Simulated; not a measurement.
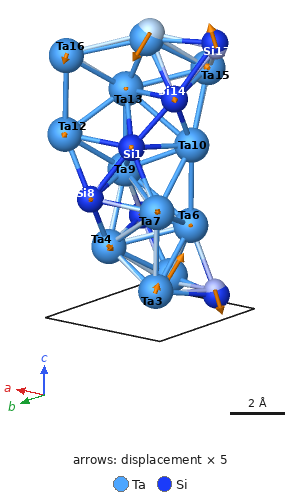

A relaxation of a slab of composition Ta$_{2}$Si (cut from the I4/mcm phase). The starting structure is drawn faded, the final one solid; orange arrows show the displacements, magnified 5 times.

Style: ball-and-stick. Shown: the cell of the calculation, outlined in the plane, without the vacuum (origin shifted), from a free direction.

The slab is the (1 0 1) face of Ta2Si.

Computed with DFT PBEsol, scalar-relativistic, plane waves, PAW.

Input
```yaml
crystal:
  lattice:
    - [5.0179442177, 0.0, 0.0]
    - [1.2654370599, 4.8557628875, 0.0]
    - [0.0, 0.0, 25.4139896886]
  atoms:
    - { symbol: Ta, position: [0.23292452, 0.5590569085, 0.2951130496] }
    - { symbol: Si, position: [0.6979085772, 0.6979085772, 0.3084357753] }
    - { symbol: Ta, position: [0.8367602459, 0.1628926345, 0.321758501] }
    - { symbol: Ta, position: [0.3576626267, 0.0315302381, 0.3717387395] }
    - { symbol: Si, position: [0.4965142954, 0.4965142954, 0.3850614652] }
    - { symbol: Ta, position: [0.9614983527, 0.6353659641, 0.3983841909] }
    - { symbol: Ta, position: [0.8301359563, 0.1562683449, 0.4483644294] }
    - { symbol: Si, position: [0.2951200136, 0.2951200136, 0.4616871551] }
    - { symbol: Ta, position: [0.4339716823, 0.7601040708, 0.4750098807] }
    - { symbol: Ta, position: [0.954874063, 0.6287416745, 0.5249901193] }
    - { symbol: Si, position: [0.0937257317, 0.0937257317, 0.5383128449] }
    - { symbol: Ta, position: [0.558709789, 0.2325774004, 0.5516355706] }
    - { symbol: Ta, position: [0.4273473926, 0.7534797812, 0.6016158091] }
    - { symbol: Si, position: [0.8923314499, 0.8923314499, 0.6149385348] }
    - { symbol: Ta, position: [0.0311831186, 0.3573155072, 0.6282612605] }
    - { symbol: Ta, position: [0.5520854994, 0.2259531108, 0.678241499] }
    - { symbol: Si, position: [0.6909371681, 0.6909371681, 0.6915642247] }
    - { symbol: Ta, position: [0.1559212253, 0.8297888368, 0.7048869504] }
basis:
  ecutwfc: 420
kpoints:
  mp_grid: { grid: [7, 7, 1] }
hamiltonian:
  xc: pbesol
scf:
  occupations: { method: gaussian, width: 0.1 }
output:
  forces: true
  eigenvalues: true
  write_density: true
  write_potential: true
  elf: true
  volumetric_format: npy
relax:
  adjacent_minimum: "off"
  f_tol: 0.02
  max_steps: 60
efield:
  axis: 3
  dipole_correction: true
  ramp_width: 0.04
```

Command:
```bash
dft run input.yaml --threads 4 --pin off --max-ram 9216MiB --backend cpu --events-out ev --progress --plain --runs-dir out
```

> What happened in the run?

The largest moves relative to the structure's centre, 0.26 Å, are those of Ta1 and Ta18. Ta18 goes at 30° to the normal (−c side). By element the largest moves are Ta 0.26 Å, Si 0.20 Å. The cell doesn't change. Some distances before and after: Ta13–Ta18 2.937 → 2.672 Å, Ta15–Ta18 3.218 → 3.026 Å, Si2–Ta6 2.620 → 2.796 Å, Si14–Si17 2.520 → 2.660 Å. After 6 geometry steps the energy has fallen by 0.994 eV per cell of the calculation. Largest force component: 2.3 eV/Å at the start, 0.012 eV/Å at the end.

Cost: the PBEsol relaxation behind this (18 atoms in its input) took 8.2 min (wall time) on 4 threads of Arm Neoverse V2, with a peak memory of 2.3 GiB. The host was shared with other jobs. The program was a development build.
